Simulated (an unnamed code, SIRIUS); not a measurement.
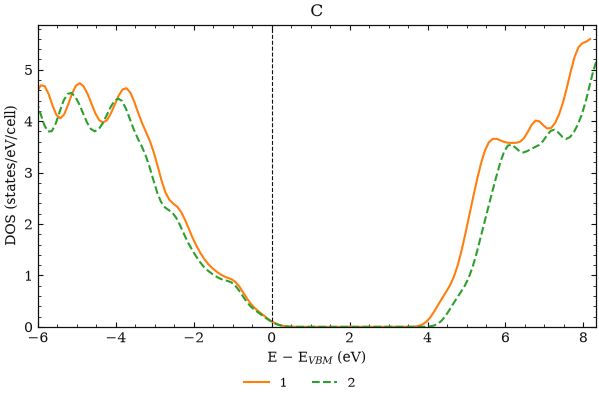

Total densities of states of C, space group P6_3/mmc, 12 atoms in the cell (a = 2.522 Å, c = 12.356 Å (hexagonal axes)), by two methods on the same cell. The DOS curves are built from the levels of the k mesh with Gaussians 0.55 eV wide, which also blur the band edges; ripples of that width can come from the mesh. Each is counted from its own valence-band top.

### Which curve is which? The methods: r2SCAN (unnamed code), PBEsol (SIRIUS LAPW).

1 is PBEsol (SIRIUS LAPW); 2 is r2SCAN (unnamed code). PBEsol (SIRIUS LAPW) gives a gap of 4.23 eV and r2SCAN (unnamed code) gives a gap of 4.58 eV.

Settings. PBEsol (SIRIUS LAPW): all-electron FP-LAPW, no spin polarisation, no spin-orbit coupling, 12×12×3 k mesh, Fermi-Dirac smearing of 0.05 eV (SIRIUS 7.12.0). r2SCAN (unnamed code): unnamed-code PAW, no spin polarisation, no spin-orbit coupling, 12×12×3 k mesh, 500 eV cutoff, Fermi-Dirac smearing of 0.05 eV (unnamed code).

Gaps are the smallest over all k points computed. The two runs differ in program as well. LDA, GGA and most meta-GGA functionals understate gaps. This is a hexagonal form of diamond, not graphite. r2SCAN (unnamed code): the PAW data sets were made with another functional.

Wall times with 12 atoms in the input: r2SCAN band structure in the unnamed code, 10 s on 4 threads of Arm Neoverse V1. Each time covers all that its run computed. The hosts were shared, so the times are rough. The unnamed code was a development build.
